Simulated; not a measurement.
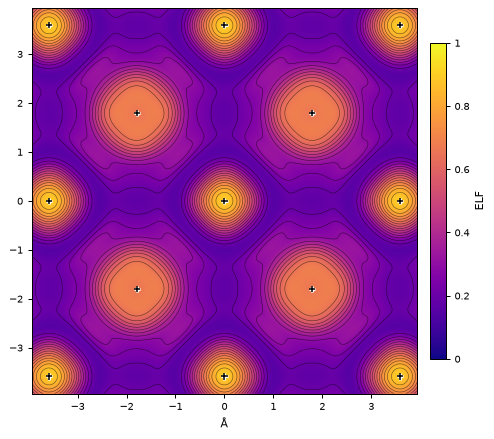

The electron localisation function on a plane through atoms (crosses mark nuclei in the plane).

Theory: DFT PBEsol, scalar-relativistic, plane waves, PAW.

Candidates:
A. FePt3, a = 3.59 Å, b = 3.59 Å, c = 3.59 Å, α = 90.00°, β = 90.00°, γ = 90.00°. Space group Pm-3m; computed pressure about 84 GPa in this cell; computed without spin polarisation.
B. GaAs, a = 5.66 Å, b = 5.66 Å, c = 5.66 Å, α = 90.00°, β = 90.00°, γ = 90.00°. Space group F-43m.
C. CdTe, a = 6.49 Å, b = 6.49 Å, c = 6.49 Å, α = 90.00°, β = 90.00°, γ = 90.00°. Space group F-43m.

> Which system is this?

Candidate A: FePt3 on the (010) plane of the conventional cell, which holds Fe and Pt. Fe–Pt (2.54 Å): the ELF is about 0.30 at the midpoint.

Time and hardware: 3 timed runs behind this (inputs of 2 to 4 atoms) took 1.8 to 10 s of wall time each, on 1 to 4 threads of AMD EPYC 9R45 (Zen 5) or Arm Neoverse V2. The hosts were shared, so the times are rough. The program was a development build.
